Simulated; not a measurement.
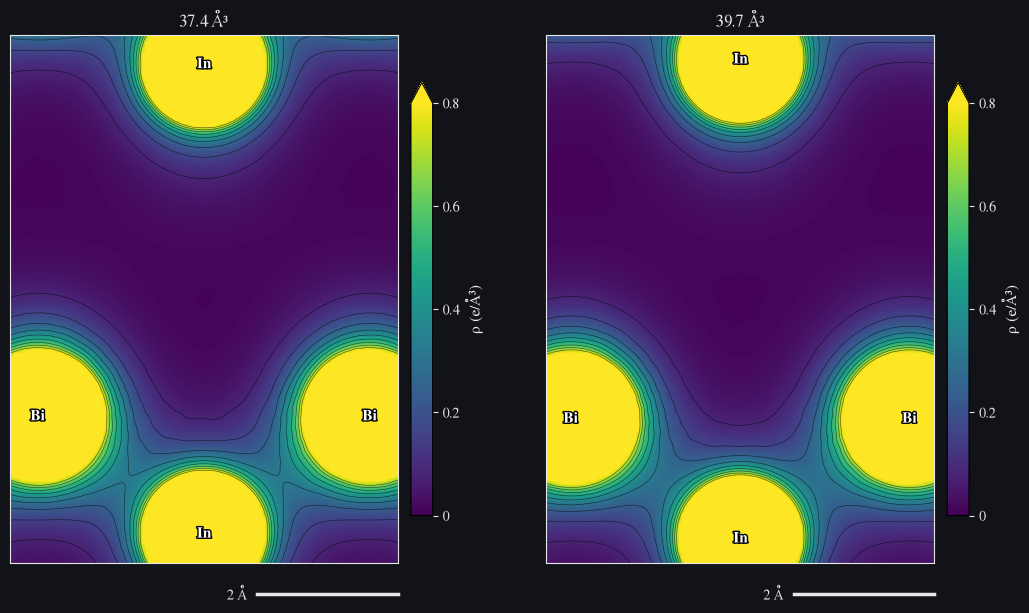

InBi. The valence pseudo-density of cells scaled evenly to different volumes (given per atom above each panel), on the (101̄) plane of each (indices in the axes of the cell below), at one length scale and on one colour scale.

A structure from a database of computed crystals, not necessarily the ambient phase.

All numbers below come from DFT r2SCAN, scalar-relativistic, plane waves, PAW.

In a PAW calculation such maps are meaningful between the atoms, not at the nuclei.

The largest cell:

```xyz
2
Lattice="0.0000 3.4118 3.4118 3.4118 0.0000 3.4118 3.4118 3.4118 0.0000" Properties=species:S:1:pos:R:3 pbc="T T T"
In    0.0000    0.0000    0.0000
Bi    1.7059    1.7059    1.7059
```

| volume (Å³/atom) | In–Bi contact in the plane (Å) | ρ at its midpoint (e/Å³) | pressure (GPa) | 
| --- | --- | --- | --- |
| 37.40 | 2.896 | 0.332 | 1.2 | 
| 38.56 | 2.926 | ? | ? | 
| 39.72 | 2.955 | 0.305 | −1.0 | 

> Estimate the missing row, and compare with the calculation.

Over the known rows ln ρ falls by 1.44 per Å of In–Bi distance (the line through the two), which gives 0.318 e/Å³ at 2.926 Å; the calculation gives 0.318 e/Å³. For the pressure, a straight line in volume between the neighbouring rows gives 0.1 GPa; the calculation gives 0.0.

Timing: 3 timed runs behind this (r2SCAN single point; inputs of 2 atoms) took 31 to 96 s of wall time each, on one thread of Arm Neoverse V1. Launch command: `dft run input.yaml --threads 1 --pin off --max-ram 2560MiB --backend cpu --events-out ev --progress --plain --runs-dir out`. The hosts were shared, and the program was a development build.
